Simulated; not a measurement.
The cell of Li2PdO2 (Immm, No. 71). Origin of the cell: coordinates from a relaxation at fixed volume with the program, DFT PBE, scalar-relativistic, plane waves, PAW.

```xyz
10
Lattice="3.0083 0.0000 0.0000 0.0000 3.7388 0.0000 0.0000 0.0000 9.1664" Properties=species:S:1:pos:R:3 pbc="T T T"
Li    1.5042    1.8694    7.3493
Li    0.0000    0.0000    6.4002
Pd    0.0000    0.0000    0.0000
O     0.0000    1.8694    5.9706
O     1.5042    0.0000    7.7790
Li    0.0000    0.0000    2.7661
Li    1.5042    1.8694    1.8170
Pd    1.5042    1.8694    4.5832
O     1.5042    0.0000    1.3874
O     0.0000    1.8694    3.1958
```

Bond valence s = exp((R0 − d)/b), R0 fitted to published crystal structures with b = 0.37 Å; R0 in Å: Li+–O 1.449; Pd2+–O 1.747.

Question: Calculate the bond-valence sums (anions within 5 Å).

Answer:
```csv
site,"x, y, z",formal valence,bond-valence sum,difference
Li1,"0.500, 0.500, 0.802",+1,0.99,-0.01
Pd1,"0.000, 0.000, 0.000",+2,1.81,-0.19
O1,"0.000, 0.500, 0.651",−2,1.90,-0.10
```

The global instability index (root mean square of the differences over all atoms) is 0.11 v.u.: moderate strain, common in real structures. Cells relaxed with PBE tend to have slightly long bonds, which would lower such sums; a cell held at other lengths needn't follow.

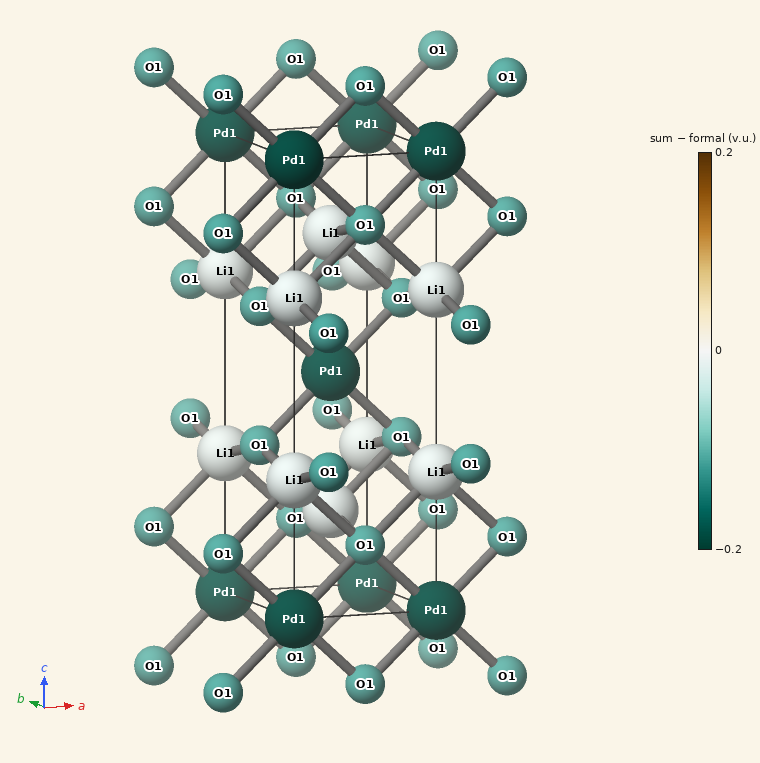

Atoms coloured by sum less the size of the formal valence, view slightly off an axis.

The PBE fixed-volume relaxation behind this (5 atoms in its input) took 73 s on one thread (processor not recorded). Launch command: `dft run input.yaml --threads 1 --pin off --max-ram 2560MiB --backend cpu --events-out ev --progress --plain --runs-dir out`. The program was a development build.
